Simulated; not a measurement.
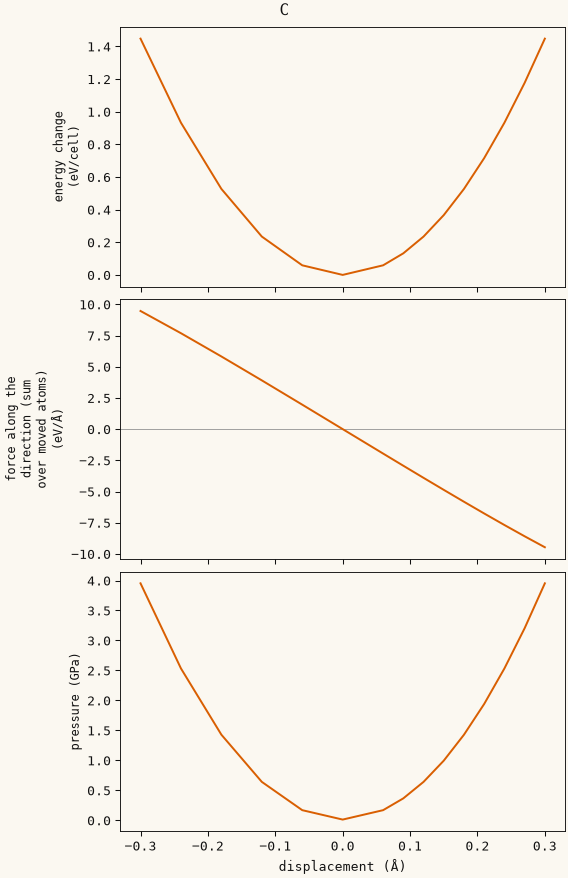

The plot gives the computed energy change, force along the direction (sum over moved atoms) and pressure against displacement for C, space group Im-3m (No. 229).

The given structure:
```yaml
crystal:
  lattice:
    - [-2.42911, 2.42911, 2.42911]
    - [2.42911, -2.42911, 2.42911]
    - [2.42911, 2.42911, -2.42911]
  atoms:
    - { symbol: C, position: [0.32546, 0.00000, 0.00000] }
    - { symbol: C, position: [0.67454, 0.67454, 0.67454] }
    - { symbol: C, position: [0.00000, 0.32546, 0.00000] }
    - { symbol: C, position: [0.00000, 0.00000, 0.32546] }
    - { symbol: C, position: [0.00000, 0.67454, 0.00000] }
    - { symbol: C, position: [0.32546, 0.32546, 0.32546] }
    - { symbol: C, position: [0.67454, 0.00000, 0.00000] }
    - { symbol: C, position: [0.00000, 0.00000, 0.67454] }
```

Calculation: one atom of a crystal moved along a line, all else fixed, by plane-wave density functional theory with PAW datasets, free energies less that of the undisturbed cell, pressure positive in compression; scalar-relativistic. Level: r2SCAN, no spin polarisation.

wave cutoff 500 eV; k mesh 8×8×8; occupations Gaussian; smearing width 0.05 eV; k shift (0, 0, 0) (mesh steps); start relaxed; moved atom 1; direction (0.7071, 0.7071, 0) (Cartesian unit vector).

The points at displacement −0.24, −0.12, 0.06, 0.18 and 0.3 follow from computed ones by symmetry.

Question: Is the given structure stable along this path?

Answer: Yes: the energy rises on both sides of the starting structure, which is therefore a minimum along this path.

Question: Read off the course of the force along the direction (sum over moved atoms).

Answer: It falls from 9.5 eV/Å at displacement −0.30 Å to −9.5 eV/Å at 0.30 Å, and changes sign near 0.00 Å.

Time and hardware: 10 of the runs behind this (r2SCAN single point; inputs of 8 atoms) took 2.4 to 50 s of wall time each (median 35 s), on 2 threads of Arm Neoverse V2. Launch command: `dft run input.yaml --threads 2 --pin off --max-ram 5120MiB --backend cpu --events-out ev --progress --plain --runs-dir out`. The hosts were shared with other jobs. The program was a development build.
